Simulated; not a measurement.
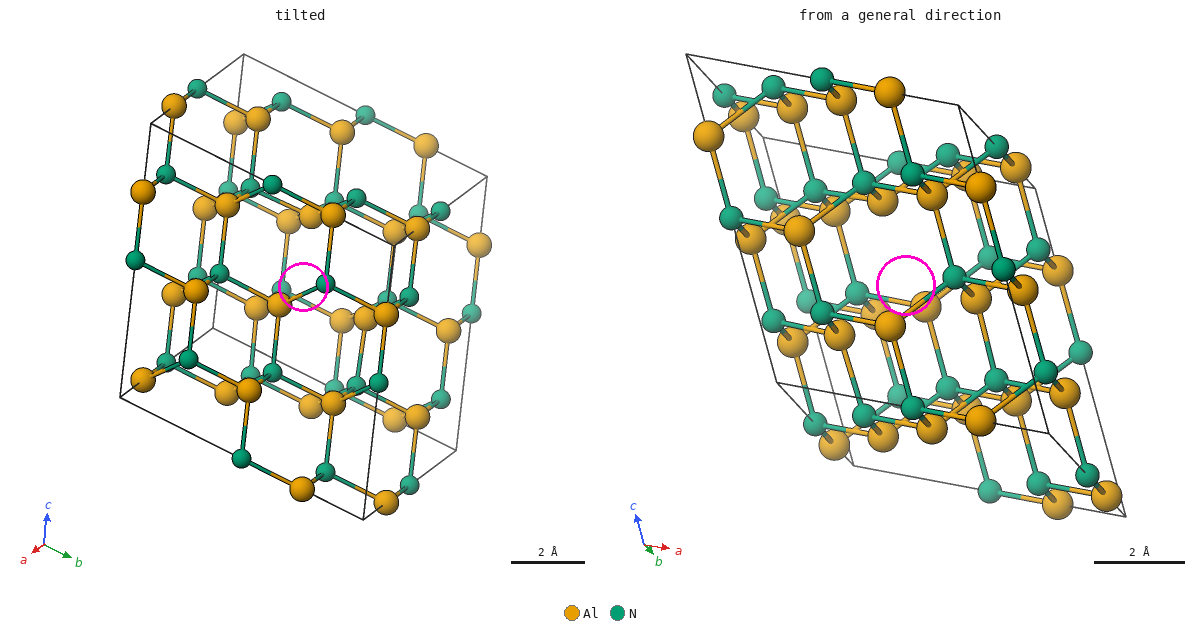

An orthographic ball-and-stick view of the structure, slightly off an axis and from a general direction. The outline marks the supercell. The host is AlN, in a cell of 32 sites, and the cell carries a charge of +1. A ring marks the defect's site.

How does this supercell depart from the perfect host?

A nitrogen vacancy. Around the empty site lie four Al at about 2.0 Å.

The atoms were relaxed in the host's cell with DFT PBE, scalar-relativistic, plane waves, PAW.

Timing: the PBE relaxation behind this (31 atoms in its input) needed 21 s on 4 threads of Arm Neoverse V1, with a peak memory of 0.86 GiB. The machine was shared with other jobs. The program was a development build.
